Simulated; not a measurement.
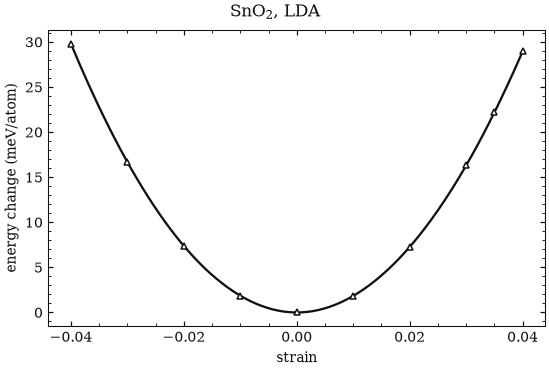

The picture above shows the energy change against strain for SnO₂, space group R-3m (No. 166).

Structure:
```xyz
3
Lattice="1.6039 0.9260 4.0814 -1.6039 0.9260 4.0814 0.0000 -1.8520 4.0814" Properties=species:S:1:pos:R:3 pbc="T T T"
Sn    0.0000    0.0000    6.1221
O     0.0000    0.0000    3.0021
O     0.0000    0.0000    9.2420
```

How it was computed, with an electronic-structure code: homogeneous strain of a crystal along one Voigt pattern with engineering shear, fractional coordinates fixed, by plane-wave density functional theory with PAW datasets, free energies less that of the undisturbed cell, pressure positive in compression; scalar-relativistic. Level: LDA, no spin polarisation.

wave cutoff 420 eV; k mesh 12×12×12; occupations Gaussian; smearing width 0.05 eV; k shift (0, 0, 0) (mesh steps); start relaxed; strain pattern (1, -1, 0, 0, 0, 0) (xx yy zz yz xz xy with engineering shear).

From this curve and the settings, what does the calculation give for the tensile stress summed over the strain pattern, pressure and gap on the k mesh at the same points?

The tensile stress summed over the strain pattern rises from −19.8 GPa at strain −0.040 to 19.0 GPa at 0.040, and changes sign near 0.000. The pressure goes from 1.177 GPa at strain −0.040 to 1.217 GPa at 0.040, not monotonically, with a low of −0.007 GPa at 0.000. The gap on the k mesh stays open and runs from 1.418 eV at strain −0.040 to 1.512 eV at 0.040, with its largest value, 1.555 eV, at 0.000.

| strain | tensile stress summed over the strain pattern (GPa) | pressure (GPa) | gap on the k mesh (eV) |
| --- | --- | --- | --- |
| −0.040 | −19.8 | 1.177 | 1.418 |
| −0.030 | −14.8 | 0.660 | 1.463 |
| −0.020 | −9.8 | 0.291 | 1.509 |
| −0.010 | −4.9 | 0.067 | 1.553 |
| 0.000 | 0.0 | −0.007 | 1.555 |
| 0.010 | 4.8 | 0.069 | 1.553 |
| 0.020 | 9.6 | 0.295 | 1.548 |
| 0.030 | 14.3 | 0.677 | 1.534 |
| 0.035 | 16.6 | 0.926 | 1.523 |
| 0.040 | 19.0 | 1.217 | 1.512 |

Cost: 10 of the runs behind this (LDA single point; inputs of 3 atoms) needed 7.1 to 18 s of wall time each (median 13 s), on one thread of Arm Neoverse V2. Launch command: `dft run input.yaml --threads 1 --pin off --max-ram 2560MiB --backend cpu --events-out ev --progress --plain --runs-dir out`. The hosts were shared, so the times are rough. The program was a development build.
